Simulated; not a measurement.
```cif
data_structure
_symmetry_space_group_name_H-M 'P 1'
_symmetry_Int_Tables_number 1
_cell_length_a 5.0253
_cell_length_b 8.5105
_cell_length_c 8.6766
_cell_angle_alpha 90.000
_cell_angle_beta 90.000
_cell_angle_gamma 90.000
_cell_volume 371.08
loop_
_atom_site_label
_atom_site_type_symbol
_atom_site_fract_x
_atom_site_fract_y
_atom_site_fract_z
_atom_site_occupancy
K1 K 0.00000 0.50000 0.50000 1
K2 K 0.50000 0.00000 0.50000 1
K3 K 0.00000 0.50000 0.00000 1
K4 K 0.50000 0.00000 0.00000 1
I1 I 0.00000 0.15977 0.25000 1
I2 I 0.50000 0.65977 0.25000 1
I3 I 0.00000 0.84023 0.75000 1
I4 I 0.50000 0.34023 0.75000 1
```

Space group Cmcm. Spin-orbit coupling, left out here, splits and shifts the levels of such heavy elements, by tenths of an eV up to several eV. The cell comes from a database of computed structures, not from a measurement.

The calculation used DFT PBE, scalar-relativistic, plane waves, PAW.

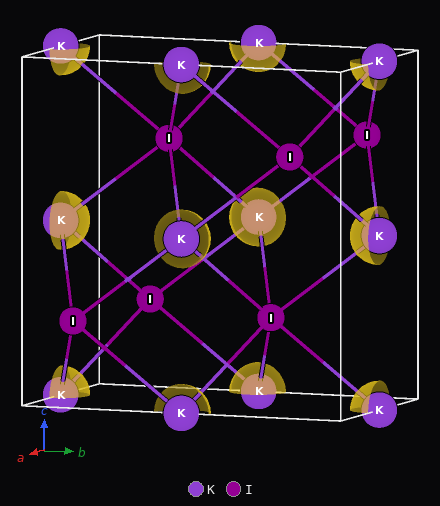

KI. Density of the Kohn–Sham states from −12.40 to −12.17 eV about the valence-band maximum (a separate group of bands (semicore or deep states)), scaled to one electron a cell: yellow surface at 0.1 1/Å³, in the conventional cell seen slightly off an axis.

The plotted fields are those of the smooth pseudo-waves, so they aren't physical inside the PAW spheres.

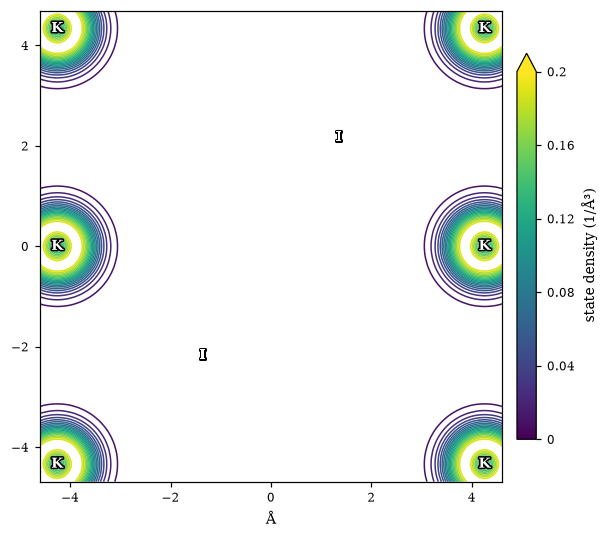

Second picture: a map on the (100) plane of the conventional cell.

Describe these states.

Projected on a minimal set of atomic orbitals (Löwdin), they are K 3p (over 95 %).
- In space (atomic cells sized by Bader volumes) the density divides as K about 95 % and I little.
- It nearly vanishes midway along the shortest I–K contact.
- The group holds 12 electrons when full, in the cell of the calculation (4 atoms).
- Little of the density lies between the atoms' surroundings.

Of two timed runs behind this (inputs of 4 atoms), the shorter took 37 s of wall time and the longer 67 s, on one thread of Arm Neoverse N1. Launch command: `dft run input.yaml --threads 1 --pin off --max-ram 2560MiB --backend cpu --events-out ev --progress --plain --runs-dir out`. The hosts were shared, and the program was a development build.
